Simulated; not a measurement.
Structure data:

```
Al Ni
1.0
     5.60492    0.01625    0.00211
     0.01625    5.62139   -0.00399
     0.00211   -0.00399    5.60693
Al Ni
4 12
Cartesian
  5.6233 5.6336 5.6051
  2.8127 2.8148 5.6060
  2.8198 5.6275 2.8005
  5.6141 2.8249 2.8036
  1.5905 1.6208 1.4015
  2.9036 0.2435 0.0615
  4.4011 4.4396 1.4006
  4.3940 1.6269 4.2060
  4.1862 1.3362 1.2740
  0.1093 3.0461 0.0584
  0.1022 0.2334 2.8639
  1.5997 4.4295 4.2030
  1.3918 4.1388 1.2710
  2.9128 3.0522 2.8629
  1.3848 1.3261 4.0765
  4.1954 4.1449 4.0755
```

### Summarise the structure in words.

Its composition is AlNi₃. The atoms as placed leave only P1. It is a distorted form of a face-centred cubic structure, space group Fm-3m (No. 225) within 0.60 Å: D0₃ (BiF₃ or Fe₃Al type). One cell contains 4 Al, 12 Ni, 16 atoms in all.

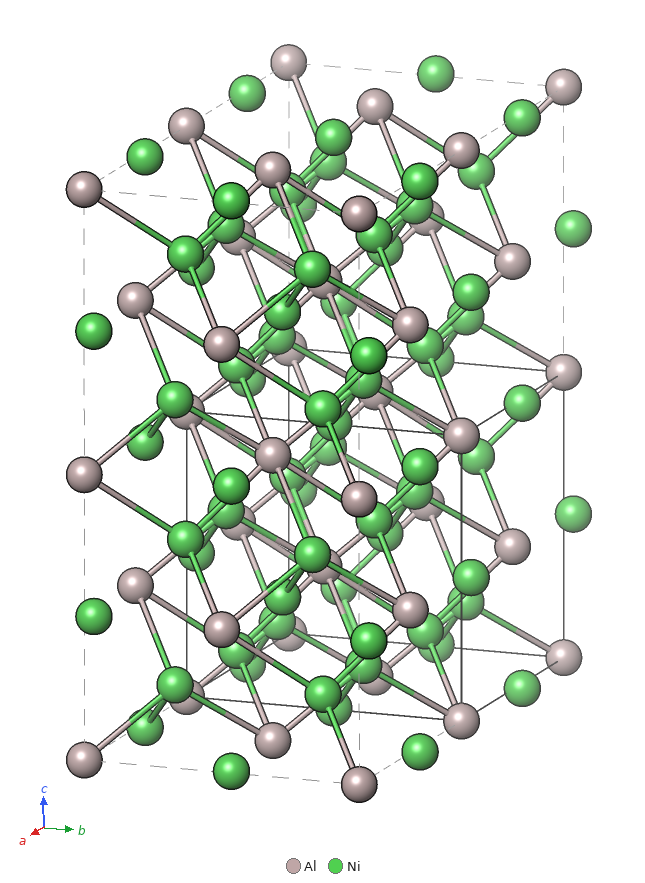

The figure gives a ball-and-stick picture of the atoms, viewed slightly off an axis. The drawn cell (a repeat of the simulation cell) (solid box) is repeated to 2×1×2 cells.

The initial geometry was a structure listed in the Materials Project. The cell was then strained or its atoms displaced on purpose. A calculation with the program used it as input.

At this level of theory the cell isn't at rest (compressed, at 19 GPa and force components up to 2.4 eV/Å), so its distances can differ from those at equilibrium, the more so the softer the solid.

Cost: the PBE single point behind this (4 atoms in its input) took 35 s of wall time on one thread of Intel Xeon at 2.7 GHz, with a peak memory of 0.64 GiB. Launch command: `dft run input.yaml --threads 1 --pin off --max-ram 2560MiB --backend cpu --events-out ev --progress --plain --runs-dir out`. The host was shared, and the program was a development build.
